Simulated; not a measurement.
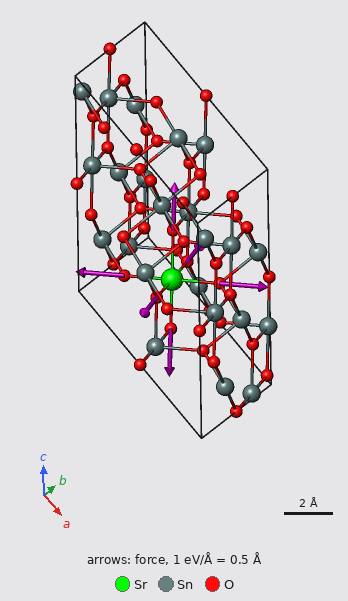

Starting geometry of a defect cell of composition SrSn15O32 with the computed forces as purple arrows. A ball-and-stick model of the cell of the calculation (origin shifted), seen slightly off an axis.

Case: Sr on a Sn site (a), charge +0, atoms relaxed at the host's cell.

These are results of DFT PBE, scalar-relativistic, plane waves, PAW, not measurements. (plane-wave cutoff 420 eV; k-point mesh 2 × 2 × 2; occupations gaussian; smearing width 0.01 eV; mesh shifted by (0.5, 0.5, 0.5); no spin polarisation; atoms relaxed in a fixed cell; force threshold 0.025 eV/Å; at most 45 steps)

> Is this structure relaxed? If not, where do the atoms go?

It isn't relaxed: the largest force vector, on O atoms, is 4.29 eV/Å. The atoms end up moving mostly along the starting forces (cosine between the two patterns 0.87). The largest moves, 0.27 Å, are those of O atoms. Largest moves by element: O 0.27 Å, Sn 0.06 Å. Sr stays in place. The cell doesn't change. Some distances before and after: O–Sr 2.089 → 2.354 Å, O–Sr 2.093 → 2.294 Å, O–Sn 2.093 → 2.013 Å, Sn–Sr 3.238 → 3.285 Å. Among the angles between lasting bonds that change: Sn–O–Sn 129.2° → 142.0°, O–Sn–O 78.4° → 90.7°, Sr–O–Sn 129.2° → 120.8°. After 4 accepted moves (5 points after the start) the energy has fallen by 2.886 eV per cell of the calculation. Largest force component: 3.2 eV/Å at the start, 0.0082 eV/Å at the end. The line search rejected the trial step at point 2 of the run, counted from 0.

Run time: the PBE relaxation behind this (48 atoms in its input) took 3.4 min of wall time on 4 threads (processor not recorded). Launch command: `dft run input.yaml --threads 4 --pin off --max-ram 6144MiB --backend cpu --events-out ev --progress --plain --runs-dir out`. The program was a development build.
